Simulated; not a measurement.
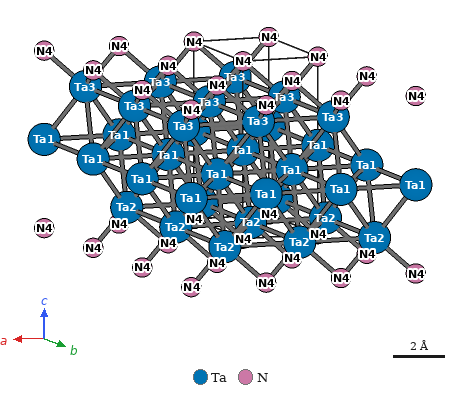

Reference structure: a symmetric starting cell of Ta₃N. Style: ball-and-stick. Shown: the cell of the calculation, repeated 3 × 3 × 1 with one cell outlined, from a free direction.

All numbers below come from DFT PBEsol, scalar-relativistic, plane waves, PAW. Settings: plane-wave cutoff 420 eV; k-point mesh 15 × 15 × 6; occupations gaussian; smearing width 0.1 eV; no spin polarisation.

Change: The cell is strained by +3.5 % along c and −2.5 % across it (volume −1.6 %) and the Ta atoms are displaced by 0.37 Å relative to the cell: Ta2 0.37 Å along +c. No relaxation follows. The starting cell wasn't computed here and needn't be at equilibrium, so the pressure needn't be due to the change alone.

The input:
```yaml
crystal:
  lattice:
    - [2.9568732218, 0.0, 0.0]
    - [-1.4784366109, 2.5607273259, 0.0]
    - [0.0, 0.0, 7.7886104156]
  atoms:
    - { symbol: Ta, position: [0.0, 0.0, 0.5] }
    - { symbol: Ta, position: [0.33333333, 0.66666667, 0.2209192282] }
    - { symbol: Ta, position: [0.66666667, 0.33333333, 0.7790807718] }
    - { symbol: "N", position: [0.0, 0.0, 0.0] }
basis:
  ecutwfc: 420
kpoints:
  mp_grid: { grid: [15, 15, 6] }
hamiltonian:
  xc: pbesol
scf:
  occupations: { method: gaussian, width: 0.1 }
output:
  forces: true
  stress: true
  eigenvalues: true
  populations: true
```

Run as
```bash
dft run input.yaml --threads 1 --pin off --max-ram 1331MiB --backend cpu --events-out ev --progress --plain --runs-dir out
```

Q: What does the calculation give for the changed structure?

A: Near-neighbour distances before and after: Ta–Ta 3.014 → 2.764 Å, N–Ta 2.186 → 2.424 Å, Ta–Ta 3.032 → 2.957 Å. The space group stays P-3m1 (No. 164). The pressure is −0.4 GPa (not all of it need come from the change, since the unchanged cell can be under pressure at this level too). The principal stresses (compression positive) are −15.4 GPa along c and 7.1 GPa across it. The largest forces, 5.7 eV/Å, act on Ta2 and Ta3; on Ta2 it points along −c. The forces point straight back along the displacements (cosine −1.00).

Drawn alike, the variant:

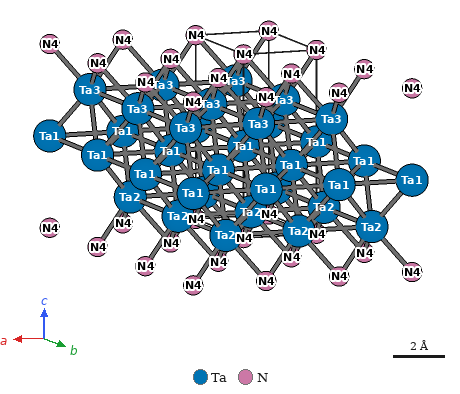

The PBEsol single point behind this (4 atoms in its input) took 7.9 s on one thread (processor not recorded). The program was a development build.
